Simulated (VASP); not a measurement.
## A series of single points on BP

System: BP (4 atoms in the cell).
Method: Kohn-Sham DFT of a periodic cell, PBE, VASP PAW PBE potentials, recommended, no spin polarisation (VASP 6.6.1).

The 7 runs differ only in the geometry, by an even scaling of the cell at fixed fractional positions. The structure derives from a Materials Project entry.

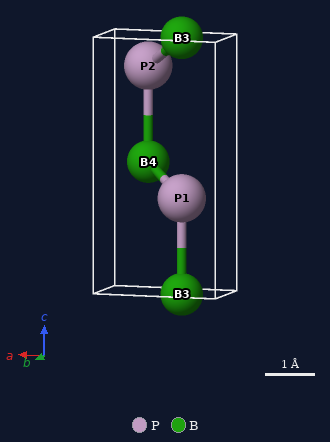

Figure 1. The structure of run 4 (ball-and-stick view of the cell of the calculation, seen at an oblique angle; atoms are numbered from 1 in the order of the input).

**INCAR of run 4**
```
SYSTEM = BP
ALGO = Normal ; EDIFF = 1E-7
ENCUT = 520 ; GGA = PE
ISIF = 2 ; ISMEAR = -1
LASPH = .True. ; LCHARG = .True.
LELF = .True. ; LREAL = .False.
LVHAR = .True. ; LWAVE = .False.
NBANDS = 16 ; NELM = 100
PREC = Accurate ; SIGMA = 0.05
```

**KPOINTS of run 4**
```
k-points
0
Gamma
  10 10 5
  0 0 0
```

**POSCAR of run 4**
```
BP
1.0
    3.1883156361      0.0000000000      0.0000000000
   -1.5941578181      2.7611623362      0.0000000000
    0.0000000000      0.0000000000      5.2900735300
P B
2 2
Direct
    0.3333333333      0.6666666667      0.3745926600
    0.6666666667      0.3333333333      0.8745926600
    0.3333333333      0.6666666667      0.0004073400
    0.6666666667      0.3333333333      0.5004073400
```

Command:
```bash
cat potpaw_PBE.64/P/POTCAR potpaw_PBE.64/B/POTCAR > POTCAR
mpirun -np 1 vasp_std > vasp.out
```

Run 6 has the same physical settings and fractional positions; its lattice vectors (Å) are:
```
   3.230272    0.000000    0.000000
  -1.615136    2.797498    0.000000
   0.000000    0.000000    5.359688
```

**Results, with one run withheld**

| run | volume per atom (Å³) | free energy per atom, from the lowest run given (meV) | pressure (GPa) | gap on the mesh (eV) |
| --- | --- | --- | --- | --- |
| 1 | 10.944 | 30.81 | 13.11 | 0.90 |
| 2 | 11.177 | 14.80 | 8.84 | 0.99 |
| 3 | 11.410 | 4.72 | 4.96 | 1.08 |
| 4 | 11.643 | 0.00 | 1.43 | 1.16 |
| 5 | 11.876 | 0.17 | −1.77 | 1.21 |
| 6 | 12.108 | ? | ? | ? |
| 7 | 12.341 | 13.45 | −7.33 | 1.27 |

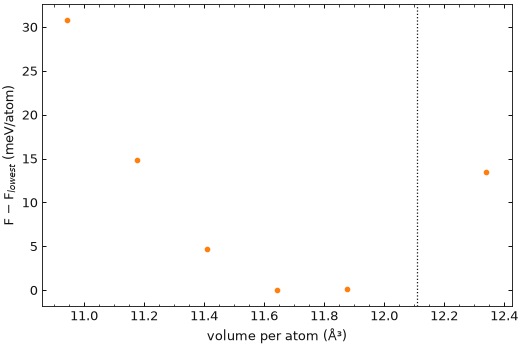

Figure 2. Free energy per atom of the runs given; the dotted line marks run 6.

Fit the runs given and predict run 6.

A cubic polynomial in V^(−2/3) (the Birch–Murnaghan form), fitted to the 6 runs given, misses them by at most 0.01 meV per atom. With x = V^(−2/3) − 0.19571 Å⁻², it reads F = 1.2685 + 1589.3 x + 3.5618e+05 x² − 2.5673e+05 x³ (meV per atom). At run 6 it gives 4.78 meV per atom, and the run itself gives 4.79. The slope of the fit gives a pressure −dF/dV of −4.61 GPa there, and the run prints −4.68 GPa. The two needn't agree exactly: the fit is approximate, and the printed stress carries an error of its own. The fit has its minimum at 11.750 Å³ per atom, where V d²F/dV² gives 162 GPa. Cell shape and fractional positions are held, so this is the stiffness under even scaling; the relaxed bulk modulus wasn't computed. The gap on the mesh goes, without turning, from 0.90 eV in run 1 to 1.27 eV in run 7; run 6 has 1.24 eV. These are gaps of this functional on this mesh, which can miss the band edges; they aren't the measured gap.

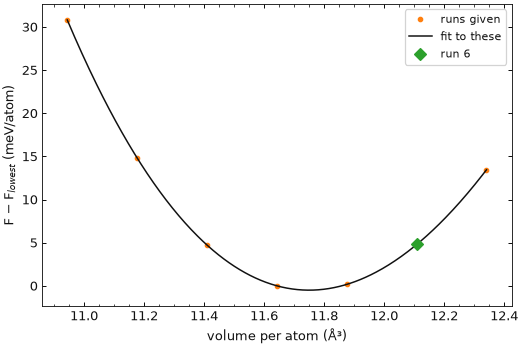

Figure 3. The fit and the withheld run.

**OSZICAR and lines of OUTCAR (run 6)**
```
N       E                     dE             d eps       ncg     rms          rms(c)
DAV:   1     0.313360623358E+02    0.31336E+02   -0.68193E+03  1344   0.879E+02
DAV:   2    -0.247859949938E+02   -0.56122E+02   -0.50890E+02  1864   0.149E+02
DAV:   3    -0.270491055266E+02   -0.22631E+01   -0.22508E+01  1864   0.286E+01
DAV:   4    -0.270655358187E+02   -0.16430E-01   -0.16428E-01  1632   0.293E+00
DAV:   5    -0.270657392930E+02   -0.20347E-03   -0.20346E-03  1888   0.318E-01    0.967E+00
DAV:   6    -0.259695021056E+02    0.10962E+01   -0.11215E+00  1816   0.658E+00    0.538E+00
DAV:   7    -0.258096106273E+02    0.15989E+00   -0.36487E-01  1920   0.342E+00    0.155E+00
DAV:   8    -0.257957491003E+02    0.13862E-01   -0.36903E-02  1680   0.120E+00    0.264E-01
DAV:   9    -0.257964231811E+02   -0.67408E-03   -0.24781E-03  1848   0.317E-01    0.915E-02
DAV:  10    -0.257967394982E+02   -0.31632E-03   -0.34714E-04  1648   0.111E-01    0.370E-02
DAV:  11    -0.257967872550E+02   -0.47757E-04   -0.46027E-05  1848   0.422E-02    0.304E-02
DAV:  12    -0.257967900558E+02   -0.28008E-05   -0.52603E-06  1632   0.137E-02    0.435E-03
DAV:  13    -0.257967904645E+02   -0.40872E-06   -0.98241E-07  1776   0.590E-03    0.549E-03
DAV:  14    -0.257967904826E+02   -0.18078E-07   -0.71802E-08  1288   0.198E-03
   1 F= -.25796790E+02 E0= -.25796790E+02  d E =-.692990E-07
[... from OUTCAR:]
  free energy    TOTEN  =       -25.79679048 eV
  energy without entropy =      -25.79679041  energy(sigma->0) =      -25.79679045
 E-fermi :   7.8993     XC(G=0): -10.7498     alpha+bet :-13.7009
  free  energy   TOTEN  =       -25.7967904826 eV
  energy  without entropy=      -25.7967904133  energy(sigma->0) =      -25.79679045
```

Wall-clock times with 4 atoms in the input: PBE single point, 41 s; PBE equation of state (6 runs), 42 to 47 s each. They ran on one MPI rank of Intel Xeon Platinum 8488C (Sapphire Rapids). This isn't a like-for-like benchmark. The hosts were shared, so the times are rough.
